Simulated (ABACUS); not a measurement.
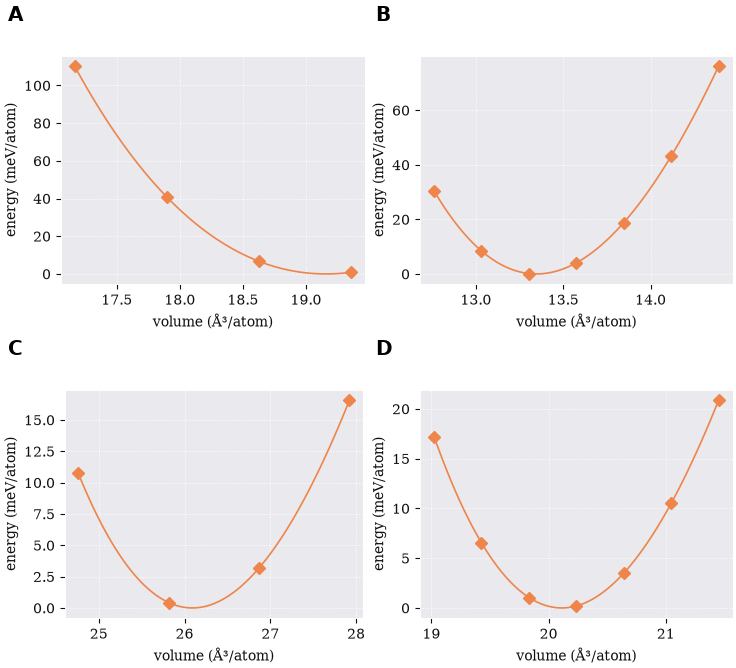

Each panel shows the energy against volume for one of these solids: GaP, P6_3mc (No. 186); Mg₃Sb₂, P-3m1 (No. 164); PtS₂, P-3m1 (No. 164); Ru, P6_3/mmc (No. 194).

How it was computed, with ABACUS 3.10.1: DFT in plane waves or numerical atomic orbitals with pseudopotentials, no spin polarisation; energies at scaled volumes of the given cell, shape and fractions fixed, counted from the fit's minimum, third-order Birch-Murnaghan fit. Level: PBEsol.

### Match the panels to the solids.

A is PtS₂ (energy from 1 meV/atom to 110 meV/atom, V0 19.16 Å³/atom, B0 138 GPa); B is Ru (energy from 0.15 meV/atom to 76.18 meV/atom, V0 13.35 Å³/atom, B0 347 GPa); C is Mg₃Sb₂ (energy from 0.43 meV/atom to 16.58 meV/atom, V0 26.09 Å³/atom, B0 46.4 GPa); D is GaP (energy from 0.20 meV/atom to 20.88 meV/atom, V0 20.11 Å³/atom, B0 84.4 GPa).

For GaP, limits of the calculation: shape and atomic fractions are frozen while scaling, which makes layered, chain and framework solids too stiff.

For Mg₃Sb₂, limits of the calculation: shape and atomic fractions are frozen while scaling, which makes layered, chain and framework solids too stiff.

For PtS₂, limits of the calculation: spin-orbit coupling left out, heavy elements; shape and atomic fractions are frozen while scaling, which makes layered, chain and framework solids too stiff.

For Ru, limits of the calculation: shape and atomic fractions are frozen while scaling, which makes layered, chain and framework solids too stiff.

Cost: 24 of the runs behind this (PBEsol equation of state; inputs of 2 to 5 atoms) needed 3.9 s to 2.5 min of wall time each (median 23 s), on 4 MPI ranks of various Intel Xeon processors. Launch command of the longest: `OMP_NUM_THREADS=1 mpirun -np 4 abacus > log`. The hosts were shared with other jobs, which can slow a run.
